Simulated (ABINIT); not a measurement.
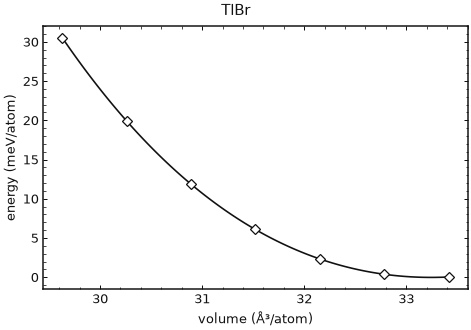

Computed with ABINIT 10.8.3: plane-wave DFT, no spin polarisation; energies at scaled volumes of the given cell, shape and fractions fixed, counted from the fit's minimum, third-order Birch-Murnaghan fit. Level: PBE.

```
         setting                     value
          k mesh                     7×7×7
     occupations               Fermi–Dirac
  smearing width                   0.05 eV
      potentials          JTH PAW PBE v2.0
     wave cutoff                  598.7 eV
program settings  ecut fine grid 1197.3 eV
```

Cell as given: a = 3.980 Å, b = 3.980 Å, c = 3.980 Å, α = 90.00°, β = 90.00°, γ = 90.00°; 2 atoms.

Energy against volume for TlBr, space group Pm-3m (No. 221).

A third-order Birch–Murnaghan fit gives V0 = 33.24 Å³/atom, B0 = 19.7 GPa and B′ = 5.1. The energy falls from 30.45 meV/atom at volume 29.63 Å³/atom to 0.05 meV/atom at 33.41 Å³/atom.

Note: pressures at fixed basis lie under the slope of the energies; spin-orbit coupling left out, heavy elements.

Input file:
```
# Datasets: one volume each
ndtset 7
getwfk -1
scalecart1 3*0.9795861087
scalecart2 3*0.9864848297
scalecart3 3*0.9932883884
scalecart4 3*1.0000000000
scalecart5 3*1.0066227096
scalecart6 3*1.0131594038
scalecart7 3*1.0196128224

# Pseudopotentials
pp_dirpath "./"
pseudos "Tl.GGA_PBE-JTH.xml, Br.GGA_PBE-JTH.xml"

# Structure
acell 7.521109976 7.521109976 7.521109976
rprim
     1.0000000000     0.0000000000     0.0000000000
     0.0000000000     1.0000000000     0.0000000000
     0.0000000000     0.0000000000     1.0000000000
ntypat 2
znucl 81 35
natom 2
typat 1 2
xred
     0.0000000000     0.0000000000     0.0000000000
     0.5000000000     0.5000000000     0.5000000000

# Plane-wave basis
ecut 22.0
pawecutdg 44.0

# k points
kptopt 1
ngkpt 7 7 7
nshiftk 1
shiftk 0.0 0.0 0.0

# Exchange and correlation
ixc 11

# Bands and occupations
nband 14
occopt 3
tsmear 0.05 eV

# SCF cycle
nstep 100
tolvrs 1.0e-9

# Output
iomode 3
prtwf 1
prtden 0
prteig 0
prtebands 0
enunit 2
```

Launched with:
```bash
abinit run.abi > log 2>&1
```

Timing: the PBE equation of state behind this (2 atoms in its input) needed 1.7 min of wall time on one thread of Arm Neoverse V1. The host was shared with other jobs, which can slow a run.
